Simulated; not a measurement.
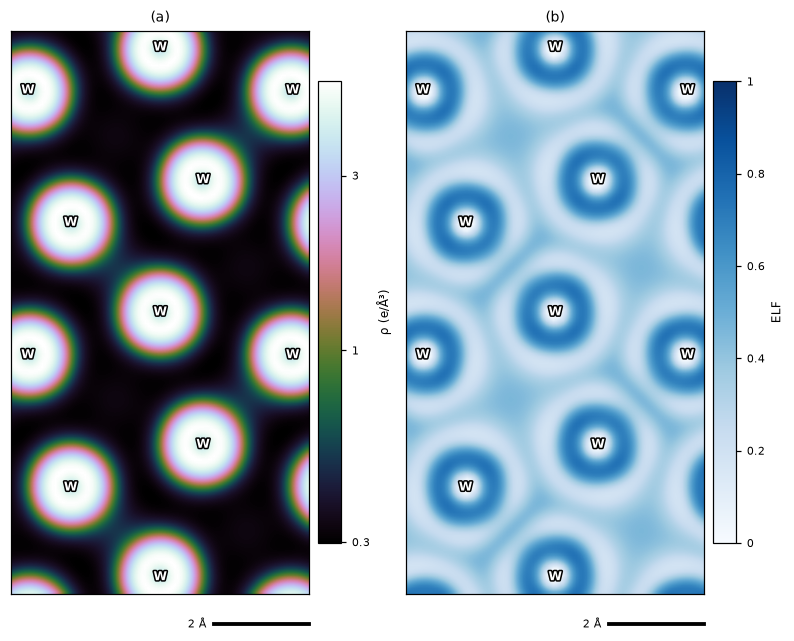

The picture shows: BW$_{2}$. (a) valence pseudo-density; (b) electron localisation function on the (001) plane of the conventional cell.

Space group I4/mcm; computed pressure about 15 GPa in this cell.

The calculation used Kohn-Sham DFT of a periodic cell, BLYP, built-in PAW.

In a PAW calculation such maps are meaningful between the atoms, not at the nuclei.

**Describe what can be read from this map.**

The plane passes through W nuclei. W–W (2.66 Å): ρ is about 0.5 e/Å³ halfway; the ELF is about 0.45 at the midpoint. W–W (2.93 Å): ρ is about 0.32 e/Å³ halfway; the ELF is about 0.35 at the midpoint. Between the atoms the lowest density in this plane is 0.3 e/Å³. The features right at W lie inside the PAW spheres, where the map follows smoothed inner orbitals and isn't to be read closely.

**Does the calculation make it a metal, or give it a gap?**

It has no gap at the Fermi level in this calculation.

Cost: a run of the BLYP band structure behind this (6 atoms in its input) took 12 s on 2 threads of Arm Neoverse N1, with a peak memory of 0.46 GiB. The host was shared, and the program was a development build.
